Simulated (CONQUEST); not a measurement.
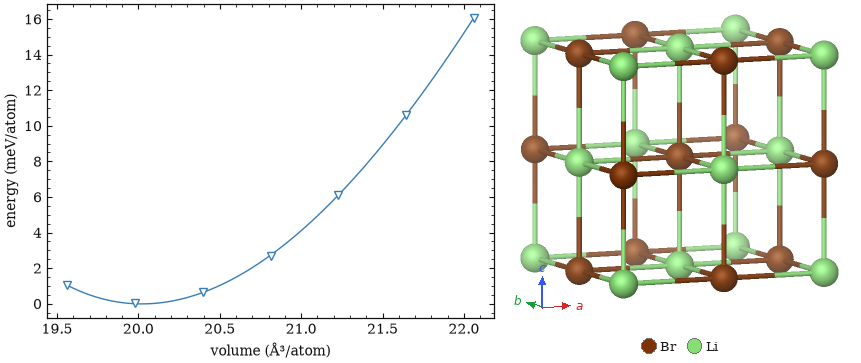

The figure shows the energy against volume for LiBr, space group Fm-3m (No. 225). The conventional cell is drawn beside the plot.

The given structure:
```xyz
4
Lattice="3.8900 0.0000 0.0000 0.0000 3.8900 0.0000 0.0000 0.0000 5.5013" Properties=species:S:1:pos:R:3 pbc="T T T"
Br    0.0000    0.0000    2.7506
Br    1.9450    1.9450    0.0000
Li    0.0000    0.0000    0.0000
Li    1.9450    1.9450    2.7506
```

Calculation (CONQUEST 1.3): DFT in numerical atomic orbitals with pseudopotentials, no spin polarisation; energies at scaled volumes of the given cell, shape and fractions fixed, counted from the fit's minimum, third-order Birch-Murnaghan fit. Level: PBEsol.

| setting | value |
| --- | --- |
| k mesh | 7×7×5 |
| occupations | Fermi–Dirac |
| smearing width | 0.05 eV |
| potentials | PseudoDojo NC PBEsol |
| program settings | basis DZP, grid points 40,40,60 |

This calculation gives: equilibrium volume 20.02 Å³/atom and bulk modulus 30.5 GPa.

Now Br is replaced by H on all its sites, which gives LiH in the same structure. The second calculation uses k mesh 9×9×7. What happens?

The equilibrium volume falls from 20.02 to 7.99 Å³/atom (−60 %) and the bulk modulus rises from 30.5 to 35.3 GPa (+16 %).

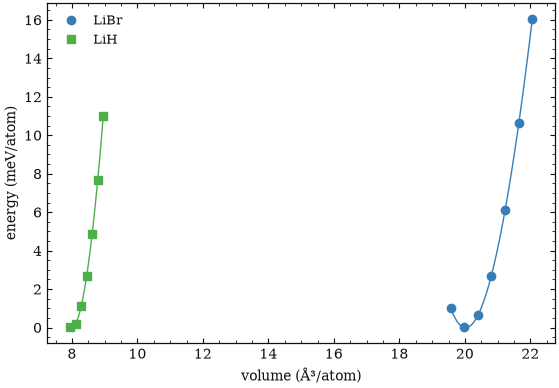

The two results together.

V0 and the bulk modulus come from third-order Birch–Murnaghan fits.

Cost: of two timed runs behind this (PBEsol equation of state), the shorter took 4.1 min of wall time and the longer 6.1 min, on one thread of AMD EPYC 9R45 (Zen 5) or Intel Xeon Platinum 8259CL (Skylake/Cascade Lake). The hosts were shared with other jobs.
